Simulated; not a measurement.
System: BN, space group Fmm2 (No. 42).

Input file:
```
crystal:
  lattice:
    - [0.0, 2.6316573527, 2.1218159422]
    - [1.2373447695, 0.0, 2.1218159422]
    - [1.2373447695, 2.6316573527, 0.0]
  atoms:
    - { symbol: B, position: [0.0006354131, 0.0006354131, 0.9993645869] }
    - { symbol: "N", position: [0.6660645769, 0.6660645769, 0.3339354231] }
basis:
  ecutwfc: 420
kpoints:
  mp_grid: { grid: [14, 14, 14] }
hamiltonian:
  xc: pbesol
scf:
  occupations: { method: fixed }
output:
  eigenvalues: true
phonons:
  method: dfpt
  dielectric: true
  rigid_motions: translations
  eigenvectors: true
```

Launched with:
```bash
dft run input.yaml --threads 1 --pin off --max-ram 3072MiB --backend cpu --events-out ev --progress --plain --runs-dir out
```

How it was computed, with an electronic-structure code: optical phonons of an insulator on the approach to the zone centre along x, y and z with the field of polar modes, imaginary frequencies are negative; plane waves with PAW datasets. Level: PBEsol, no spin polarisation.

```csv
setting,value
wave cutoff,420 eV
k mesh,14×14×14
occupations,fixed
pressure,25 GPa
```

Describe the result: the polar optical modes, transverse and longitudinal, for each direction of approach to the zone centre.

Along x the polar lines lie at 645.9, 1454.2, 1691.2 cm⁻¹; along y the polar lines lie at 808.5, 1454.2, 1455.4 cm⁻¹; along z the polar lines lie at 645.9, 1455.4, 1683.5 cm⁻¹ (lines above 2 % of the strongest).

```json
{"at": "x", "frequency (cm⁻¹)": "645.9", "dipole strength ((D/Å)²/amu)": "6.16"}
{"at": "x", "frequency (cm⁻¹)": "1454.2", "dipole strength ((D/Å)²/amu)": "26.5"}
{"at": "x", "frequency (cm⁻¹)": "1691.2", "dipole strength ((D/Å)²/amu)": "26.8"}
{"at": "y", "frequency (cm⁻¹)": "808.5", "dipole strength ((D/Å)²/amu)": "6.16"}
{"at": "y", "frequency (cm⁻¹)": "1454.2", "dipole strength ((D/Å)²/amu)": "26.5"}
{"at": "y", "frequency (cm⁻¹)": "1455.4", "dipole strength ((D/Å)²/amu)": "26.8"}
{"at": "z", "frequency (cm⁻¹)": "645.9", "dipole strength ((D/Å)²/amu)": "6.16"}
{"at": "z", "frequency (cm⁻¹)": "1455.4", "dipole strength ((D/Å)²/amu)": "26.8"}
{"at": "z", "frequency (cm⁻¹)": "1683.5", "dipole strength ((D/Å)²/amu)": "26.5"}
```

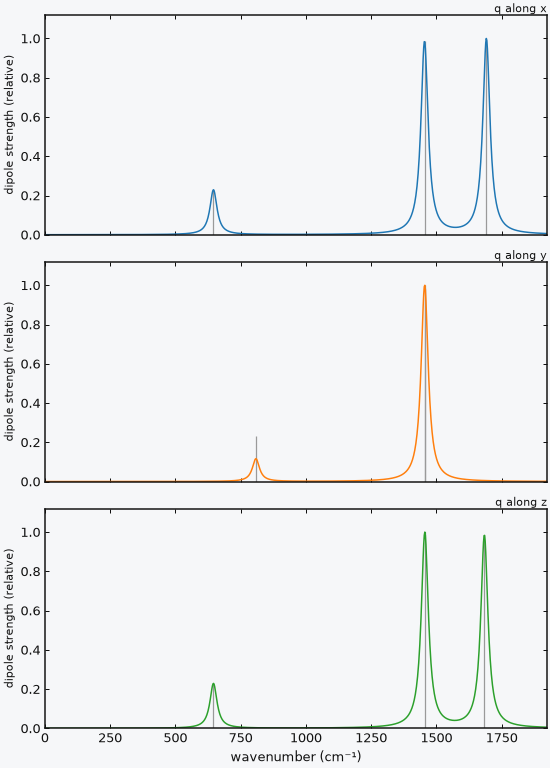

Lines are broadened by Lorentzians of 33 cm⁻¹ full width; each panel is scaled to its strongest line.

The PBEsol phonon run behind this needed 5 min (wall time) on one thread of Intel Xeon at 2.5 GHz (Skylake/Cascade Lake), with a peak memory of 0.83 GiB. The host was shared, so the time is rough. The program was a development build.
